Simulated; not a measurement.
**Energy of HgTe along an even scaling of the cell**

System: HgTe (Cmcm, 4 atoms in the cell).
Method: Kohn-Sham DFT of a periodic cell, LDA, built-in PAW, no spin polarisation.

The 5 runs differ only in the geometry, by an even scaling of the cell at fixed fractional positions. The structure derives from a Materials Project entry.

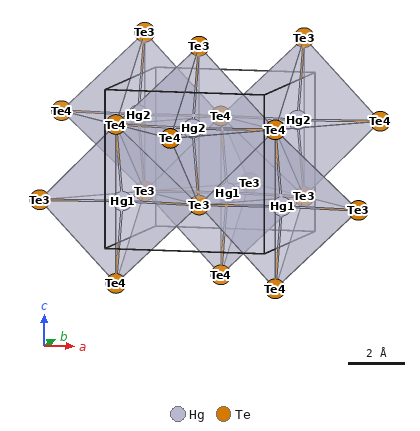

Figure 1. The structure of run 3 (polyhedral view of the cell 2 times as large as that of the calculation, set on its symmetry axes, seen slightly off an axis; polyhedra are completed across the faces of the cell; atoms are numbered from 1 in the order of the input).

**Input of run 3**
```yaml
crystal:
  lattice:
    - [2.992518, -3.466929, 0.0]
    - [2.992518, 3.466929, 0.0]
    - [0.0, 0.0, 5.798157]
  atoms:
    - { symbol: Hg, position: [0.65695, 0.34305, 0.25] }
    - { symbol: Hg, position: [0.34305, 0.65695, 0.75] }
    - { symbol: Te, position: [0.215191, 0.784809, 0.25] }
    - { symbol: Te, position: [0.784809, 0.215191, 0.75] }
hamiltonian:
  xc: lda
  pseudopotentials: { kind: paw }
kpoints:
  mp_grid: { grid: [6, 6, 5] }
scf:
  occupations: { method: fermi_dirac, width: 0.05 }
output:
  forces: true
  stress: true
  eigenvalues: true
```

Command:
```bash
dft run input.yaml --threads 2 --pin off --max-ram 5632MiB --backend cpu --events-out ev --progress --plain --runs-dir out
```

Run 4 differs from it as follows:
```diff
-    - [2.992518, -3.466929, 0.0]
-    - [2.992518, 3.466929, 0.0]
-    - [0.0, 0.0, 5.798157]
+    - [3.0318977528, -3.5125517187, 0.0]
+    - [3.0318977528, 3.5125517187, 0.0]
+    - [0.0, 0.0, 5.8744572894]
```

**Results, with one run withheld**

```csv
run,volume per atom (Å³),"free energy per atom, from the lowest run given (meV)",pressure (GPa)
1,28.273,0.00,−2.47
2,28.874,11.13,−3.43
3,30.077,43.01,−4.98
4,31.281,?,?
5,31.882,108.87,−6.59
```

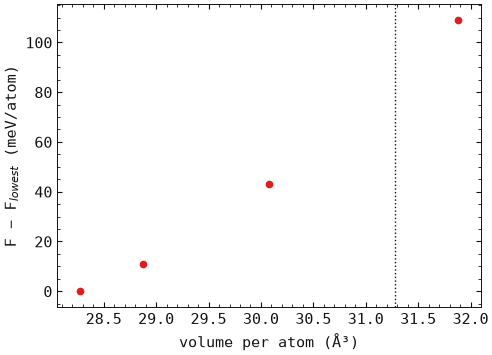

Figure 2. Free energy per atom of the runs given; the dotted line marks run 4.

What should run 4 give?

A quadratic polynomial in V^(−2/3) (the Birch–Murnaghan form), fitted to the 4 runs given, misses them by at most 0.10 meV per atom. With x = V^(−2/3) − 0.10421 Å⁻², it reads F = 32.546 − 12134 x + 8.2639e+05 x² (meV per atom). At run 4 it gives 84.83 meV per atom, and the run itself gives 84.97. The slope of the fit gives a pressure −dF/dV of −6.15 GPa there, and the run prints −6.13 GPa. The fit has no minimum inside this range.

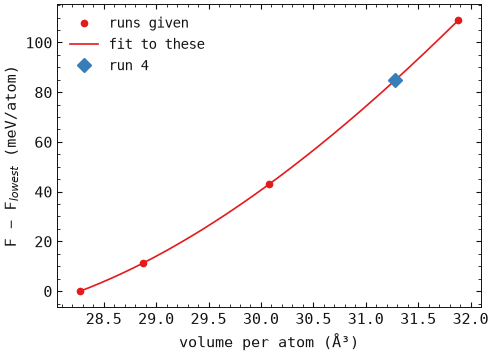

Figure 3. The fit and the withheld run.

**Output, shortened to warnings, some set-up lines, iterations and results (run 4)**
```
Basis set: ecut = 420 eV, 2475 PW (Γ)
Symmetry: 8 space group operations
k-points: 39 of 180
Initial density: superposition of atomic densities (neutral atoms: chi_scale 0, normalization atom), corrected by the library's trained network
[...]
SCF iter   1: F=—  HF=-40699.020437 eV  |F-HF|=—  |Δ(HF+E_count)|=         —  Δρ=4.70e-3  dr2=1.64e-2  ethr=1.77e-3  ⟨swp⟩=7.1  Hψ=6733  notcnv=0  defer=16
SCF iter   2: F=—  HF=-40699.017556 eV  |F-HF|=—  |Δ(HF+E_count)|=   2.88e-3  Δρ=2.67e-3  dr2=7.86e-3  ethr=2.27e-5  ⟨swp⟩=2.0  Hψ=3590  notcnv=0  defer=76
SCF iter   3: F=—  HF=-40699.013988 eV  |F-HF|=—  |Δ(HF+E_count)|=   3.57e-3  Δρ=6.32e-4  dr2=4.12e-4  ethr=1.09e-5  ⟨swp⟩=2.0  Hψ=2974  notcnv=0  defer=76
SCF iter   4: F=—  HF=-40699.013846 eV  |F-HF|=—  |Δ(HF+E_count)|=   1.42e-4  Δρ=9.28e-5  dr2=1.28e-5  ethr=5.73e-7  ⟨swp⟩=2.0  Hψ=2935  notcnv=0  defer=76
SCF iter   5: F=—  HF=-40699.013837 eV  |F-HF|=—  |Δ(HF+E_count)|=   8.92e-6  Δρ=1.40e-5  dr2=1.21e-7  ethr=1.78e-8  ⟨swp⟩=2.0  Hψ=2742  notcnv=0  defer=76
SCF iter   6: F=-40699.013837 eV  HF=-40699.013837 eV  |F-HF|=9.63e-9  |Δ(HF+E_count)|=   1.47e-9  Δρ=4.04e-6  dr2=1.73e-8  ethr=1.39e-10  ⟨swp⟩=10.5  Hψ=8170  notcnv=0
SCF 1 converged in 6 iterations: F = -40699.013837 eV  dr2 = 1.73e-8
SCF converged after 6 iterations
Free energy (F): -40699.013837 eV
Harris-Foulkes:  -40699.013837 eV  (|F-HF|=9.63e-9)
Internal energy: -40698.999859 eV  (E = F + TS)
E sigma→0 (E₀):  -40699.006848 eV
Entropy (-TS):   -0.013978 eV (-3.495 meV/atom)
Fermi energy:    9.143165 eV
--- Per-component energies (eV) ---
  E_band       = -1481.200768
  E_kinetic    = 1566.290957
  E_local      = -8611.215050  (includes V_loc(G=0)·N_el)
  E_nonlocal   = -448.246923
  E_hartree    = 4200.782063
  E_xc         = -682.280817
  E_vxc        = -729.360264  (∫ρ·V_xc dr)
  E_paw        = -28330.327857  (= ΣΔE_a)
  E_vpaw       = -1660.239972  (= ΣTr[D̂ρ^β])
  E_aug_tail   = 0.001290  (compensation charges beyond the density's cutoff)
  E_ewald      = -8396.513030
  E_core_change = 2.509508  (= ΣΔE_core)
  E_smearing   = -0.013978  (= −TS)
  E_closure    = 0.000000  (closes the sum)
  Σ components = -40699.013837   (vs F -40699.013837, Δ=0.00e0)
--- Forces (eV/Å), atoms counted from 1 ---
  atom   1  Hg     0.00000000     0.02227592     0.00000000
  atom   2  Hg    -0.00000000    -0.02227592     0.00000000
  atom   3  Te     0.00000000    -0.36462033     0.00000000
  atom   4  Te    -0.00000000     0.36462033    -0.00000000
  max |Σ_I F_I| component: 5.55e-17 eV/Å
--- Stress (GPa, compression-positive) ---
       -6.611710      -0.000000       0.000000
       -0.000000      -5.148582       0.000000
        0.000000       0.000000      -6.638589
  P = ⅓ Tr σ = -6.1330 GPa (-61.330 kbar)
```

Notes: Spin–orbit coupling is left out, which matters for Hg.

Time and hardware: 5 timed runs behind this (LDA single point; inputs of 4 atoms) took 4.2 to 4.9 s of wall time each (median 4.5 s), on 2 threads of Arm Neoverse V2. The hosts were shared with other jobs. The program was a development build.
